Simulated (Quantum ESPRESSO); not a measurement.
# MgZnO2: single-point calculation

- system: MgZnO2 (4 atoms in the cell)
- method: Kohn-Sham DFT of a periodic cell, PBEsol, GBRV 1.5 PBEsol, no spin polarisation (Quantum ESPRESSO 7.5)

The structure derives from a Materials Project entry. The volume is scaled by 0.96.

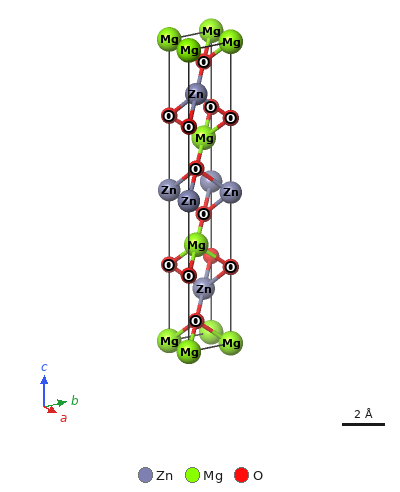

Fig. 1: The structure (ball-and-stick view of the cell 3 times as large as that of the calculation, set on its symmetry axes, seen slightly off an axis). An atom can appear more than once, as a periodic image.

The input:
```
&CONTROL
  calculation = 'scf'
  prefix = 'pwscf'
  outdir = './tmp'
  pseudo_dir = './pseudo'
  tstress = .true.
  disk_io = 'nowf'
/
&SYSTEM
  ibrav = 0
  nat = 4
  ntyp = 3
  ecutwfc = 56
  ecutrho = 448
  nbnd = 30
  occupations = 'smearing'
  smearing = 'fd'
  degauss = 0.00367493
/
&ELECTRONS
  conv_thr = 8d-10
  electron_maxstep = 120
  mixing_beta = 0.5
/
ATOMIC_SPECIES
Zn    65.3800 zn_pbesol_v1.uspp.F.UPF
Mg    24.3050 mg_pbesol_v1.4.uspp.F.UPF
O     15.9990 o_pbesol_v1.2.uspp.F.UPF
CELL_PARAMETERS angstrom
   1.5012464177    0.8667450233    4.8796176983
  -1.5012464177    0.8667450233    4.8796176983
   0.0000000000   -1.7334900467    4.8796176983
ATOMIC_POSITIONS crystal
Zn     0.5000000000    0.5000000000    0.5000000000
Mg     0.0000000000    0.0000000000    0.0000000000
O      0.7470870000    0.7470870000    0.7470870000
O      0.2529130000    0.2529130000    0.2529130000
K_POINTS automatic
10 10 10 0 0 0
```

Run on 2 threads of Arm Neoverse V1, 24 GiB of memory available, shared host.

Run as:
```bash
OMP_NUM_THREADS=1 mpirun -n 2 pw.x -nk 2 -in pw.in > pw.out
```

Log:
```
This program is part of the open-source Quantum ESPRESSO suite
     for quantum simulation of materials; please cite
         "P. Giannozzi et al., J. Phys.:Condens. Matter 21 395502 (2009);
         "P. Giannozzi et al., J. Phys.:Condens. Matter 29 465901 (2017);
         "P. Giannozzi et al., J. Chem. Phys. 152 154105 (2020);
          URL
     in publications or presentations arising from this work. More details at

     Message from routine setup:
     using ibrav=0 with symmetry is DISCOURAGED, use correct ibrav instead

     K-points division:     npool     =       2
     Subspace diagonalization in iterative solution of the eigenvalue problem:
     a serial algorithm will be used

     G-vector sticks info
     --------------------
     sticks:   dense  smooth     PW     G-vecs:    dense   smooth      PW
     Sum        1885     949    319                41067    14623    2815

     Using Slab Decomposition

     bravais-lattice index     =            0
     lattice parameter (alat)  =       9.7857  a.u.
     unit-cell volume          =     257.0851 (a.u.)^3
     number of atoms/cell      =            4
     number of atomic types    =            3
     number of electrons       =        42.00
     number of Kohn-Sham states=           30
     kinetic-energy cutoff     =      56.0000  Ry
     charge density cutoff     =     448.0000  Ry
     scf convergence threshold =      8.0E-10
     mixing beta               =       0.5000
     number of iterations used =            8  plain     mixing
     Exchange-correlation= SLA  PW   PSX  PSC
                           (   1   4  10   8   0   0   0)

     celldm(1)=   9.785727  celldm(2)=   0.000000  celldm(3)=   0.000000
     celldm(4)=   0.000000  celldm(5)=   0.000000  celldm(6)=   0.000000

     crystal axes: (cart. coord. in units of alat)
               a(1) = (   0.289906   0.167378   0.942305 )
               a(2) = (  -0.289906   0.167378   0.942305 )
               a(3) = (   0.000000  -0.334755   0.942305 )

     reciprocal axes: (cart. coord. in units 2 pi/alat)
               b(1) = (  1.724695  0.995753  0.353742 )
               b(2) = ( -1.724695  0.995753  0.353742 )
               b(3) = (  0.000000 -1.991506  0.353742 )

     PseudoPot. # 1 for Zn read from file:
     zn_pbesol_v1.uspp.F.UPF
     Pseudo is Ultrasoft, Zval = 20.0
     Generated by new atomic code, or converted to UPF format
     Using radial grid of  943 points,  6 beta functions with:
                l(1) =   0
                l(2) =   0
                l(3) =   1
                l(4) =   1
                l(5) =   2
                l(6) =   2
     Q(r) pseudized with  8 coefficients,  rinner =    1.100   1.100   1.100
                                                       1.100   1.100

     PseudoPot. # 2 for Mg read from file:
     mg_pbesol_v1.4.uspp.F.UPF
     Pseudo is Ultrasoft, Zval = 10.0
     Generated by new atomic code, or converted to UPF format
     Using radial grid of  821 points,  7 beta functions with:
                l(1) =   0
                l(2) =   0
                l(3) =   0
                l(4) =   1
                l(5) =   1
                l(6) =   2
                l(7) =   2
     Q(r) pseudized with  8 coefficients,  rinner =    1.200   1.200   1.200
                                                       1.200   1.200

     PseudoPot. # 3 for O  read from file:
     o_pbesol_v1.2.uspp.F.UPF
     Pseudo is Ultrasoft + core correction, Zval =  6.0
     Generated by new atomic code, or converted to UPF format
     Using radial grid of  737 points,  5 beta functions with:
                l(1) =   0
                l(2) =   0
                l(3) =   1
                l(4) =   1
                l(5) =   2
     Q(r) pseudized with  8 coefficients,  rinner =    0.900   0.900   0.900
                                                       0.900   0.900

     atomic species   valence    mass     pseudopotential
     Zn               20.00    65.38000     Zn( 1.00)
     Mg               10.00    24.30500     Mg( 1.00)
     O                 6.00    15.99900     O ( 1.00)

     12 Sym. Ops., with inversion, found

   Cartesian axes

     site n.     atom                  positions (alat units)
         1        Zn     tau(   1) = (   0.0000000  -0.0000000   1.4134578  )
         2        Mg     tau(   2) = (   0.0000000   0.0000000   0.0000000  )
         3        O      tau(   3) = (   0.0000000  -0.0000000   2.1119519  )
         4        O      tau(   4) = (  -0.0000000  -0.0000000   0.7149637  )

     number of k points=   116  Fermi-Dirac smearing, width (Ry)=  0.0037

     Number of k-points >= 100: set verbosity='high' to print them.

     Dense  grid:    41067 G-vectors     FFT dimensions: (  72,  72,  72)

     Smooth grid:    14623 G-vectors     FFT dimensions: (  48,  48,  48)

     Initial potential from superposition of free atoms

     starting charge      41.6996, renormalised to      42.0000
     Starting wfcs are   26 randomized atomic wfcs +    4 random wfcs

     Self-consistent Calculation

     iteration #  1     ecut=    56.00 Ry     beta= 0.50
     Davidson diagonalization with overlap
     ethr =  1.00E-02,  avg # of iterations =  4.5

     total energy              =    -650.66919946 Ry
     estimated scf accuracy    <       1.16227630 Ry

     iteration #  2     ecut=    56.00 Ry     beta= 0.50
     Davidson diagonalization with overlap
     ethr =  2.77E-03,  avg # of iterations =  2.0

     total energy              =    -651.03225828 Ry
     estimated scf accuracy    <       0.55477133 Ry

     iteration #  3     ecut=    56.00 Ry     beta= 0.50
     Davidson diagonalization with overlap
     ethr =  1.32E-03,  avg # of iterations =  2.0

     total energy              =    -651.12862142 Ry
     estimated scf accuracy    <       0.00739484 Ry

     iteration #  4     ecut=    56.00 Ry     beta= 0.50
     Davidson diagonalization with overlap
     ethr =  1.76E-05,  avg # of iterations =  2.4

     total energy              =    -651.12916668 Ry
     estimated scf accuracy    <       0.00073924 Ry

     iteration #  5     ecut=    56.00 Ry     beta= 0.50
     Davidson diagonalization with overlap
     ethr =  1.76E-06,  avg # of iterations =  2.7

     total energy              =    -651.12933397 Ry
     estimated scf accuracy    <       0.00010584 Ry

     iteration #  6     ecut=    56.00 Ry     beta= 0.50
     Davidson diagonalization with overlap
     ethr =  2.52E-07,  avg # of iterations =  2.0

     total energy              =    -651.12934907 Ry
     estimated scf accuracy    <       0.00000291 Ry

     iteration #  7     ecut=    56.00 Ry     beta= 0.50
     Davidson diagonalization with overlap
     ethr =  6.92E-09,  avg # of iterations =  2.0

     total energy              =    -651.12934957 Ry
     estimated scf accuracy    <       0.00000117 Ry

     iteration #  8     ecut=    56.00 Ry     beta= 0.50
     Davidson diagonalization with overlap
     ethr =  2.79E-09,  avg # of iterations =  2.0

     total energy              =    -651.12934983 Ry
     estimated scf accuracy    <       0.00000007 Ry

     iteration #  9     ecut=    56.00 Ry     beta= 0.50
     Davidson diagonalization with overlap
     ethr =  1.70E-10,  avg # of iterations =  2.0

     total energy              =    -651.12934985 Ry
     estimated scf accuracy    <          4.0E-09 Ry

     iteration # 10     ecut=    56.00 Ry     beta= 0.50
     Davidson diagonalization with overlap
     ethr =  9.43E-12,  avg # of iterations =  2.0

     total energy              =    -651.12934985 Ry
     estimated scf accuracy    <          1.2E-09 Ry

     iteration # 11     ecut=    56.00 Ry     beta= 0.50
     Davidson diagonalization with overlap
     ethr =  2.80E-12,  avg # of iterations =  2.0

     End of self-consistent calculation

     Number of k-points >= 100: set verbosity='high' to print the bands.

     the Fermi energy is    11.3036 ev

!    total energy              =    -651.12934985 Ry
     estimated scf accuracy    <          9.1E-12 Ry
     smearing contrib. (-TS)   =      -0.00000000 Ry
     internal energy E=F+TS    =    -651.12934985 Ry

     The total energy is F=E-TS. E is the sum of the following terms:
     one-electron contribution =    -470.97350895 Ry
     hartree contribution      =     253.27144759 Ry
     xc contribution           =     -73.18150791 Ry
     ewald contribution        =    -360.24578058 Ry

     convergence has been achieved in  11 iterations

     Computing stress (Cartesian axis) and pressure

          total   stress  (Ry/bohr**3)                   (kbar)     P=        2.82
   0.00003058  -0.00000000   0.00000000            4.50       -0.00        0.00
  -0.00000000   0.00003058   0.00000000           -0.00        4.50        0.00
   0.00000000   0.00000000  -0.00000359            0.00        0.00       -0.53

=------------------------------------------------------------------------------=
   JOB DONE.
=------------------------------------------------------------------------------=
```

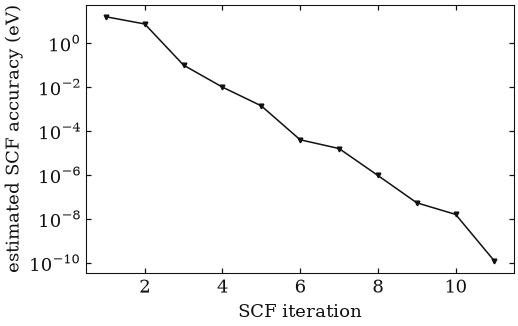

Fig. 2: Convergence of the self-consistent field: estimated SCF accuracy against the iteration. The field takes 11 iterations in all.

Results in brief:

```tsv
quantity	value
outcome	converged
space group (tolerance 0.01 Å)	R-3m (166)
electrons treated	42
free energy	−8859.0661 eV
Fermi energy	11.304 eV
gap on the k-point mesh	2.60 eV
pressure	0.28 GPa
wall time	2.3 min (CPU time 4.7 min)
peak memory	0.48 GiB
```
